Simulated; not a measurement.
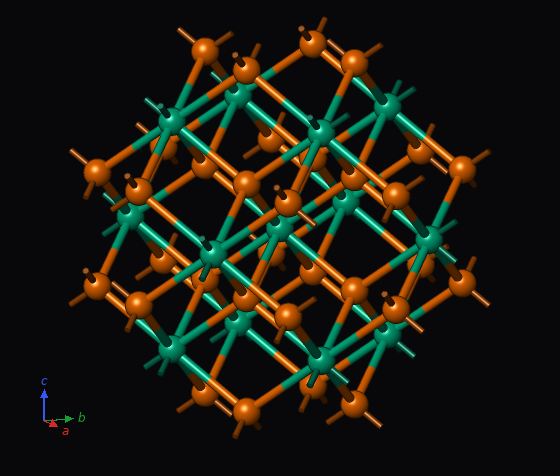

A cut-out of a periodic net derived from a crystal structure. Nodes are coloured by topological kind. Edges to nodes outside the piece are drawn as stubs.

**What net is this?**

A binodal (4,8)-connected, three-periodic net. It is the flu net, known from fluorite.

**Give point symbol and coordination sequence of each kind of node.**

4-connected node: 4^6, sequence 4, 22, 24, 82, 64, 182; 8-connected node: 4^12.6^12.8^4, sequence 8, 12, 48, 42, 128, 92.

Where the net comes from. The compound is Rb₂S (space group Fm-3m, No. 225), taken as a calculation's input that goes back to an entry of the Crystallography Open Database (an earlier step may have relaxed or displaced it). Bonds are taken as Rb–S below 3.7 Å. Simplification: prune 0- and 1-connected atoms, fold 2-connected ones into links. Rb is a 4-connected node; S is an 8-connected node, in the ratio 2:1.

The calculation behind this (3 atoms in its input) took 8.1 s of wall time on one thread (processor not recorded). The program was a development build.
